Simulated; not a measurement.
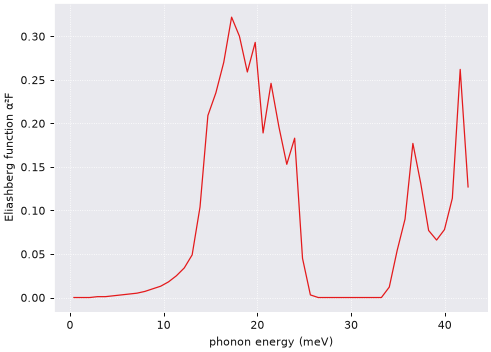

The picture above shows the Eliashberg function α²F against phonon energy for AlRu, space group Pm-3m (No. 221).

Starting cell:
```
CELL_PARAMETERS angstrom
3.00321 0.00000 0.00000
0.00000 3.00321 0.00000
0.00000 0.00000 3.00321
ATOMIC_POSITIONS crystal
Al 0.00000 0.00000 0.00000
Ru 0.50000 0.50000 0.50000
```

Computed with an electronic-structure code: plane-wave density functional theory, PAW datasets, Methfessel-Paxton smearing 0.2 eV: Eliashberg function alpha2F from a displaced supercell, averaged over each step of the axis. Level: PBE, no spin polarisation.

- PAW set: soft_2
- wave cutoff: 420 eV
- k mesh: 12×12×12
- supercell: (2, 2, 2)
- fine mesh: 24×24×24

Q: Where are the peaks of the Eliashberg function, and where does it end?

A: The strongest peak lies near 17.2 meV, with others near 19.8, 21.5 and 41.6 meV; the spectrum ends near 42.9 meV.

Note: not converged in the fine mesh; small supercell, couplings not converged in it.

Timing: the PBE phonon run behind this took 2.7 min (wall time) on 8 threads of Intel Xeon at 2.5 GHz (Skylake/Cascade Lake), with a peak memory of 2 GiB. The host was shared, so the time is rough. The program was a development build.
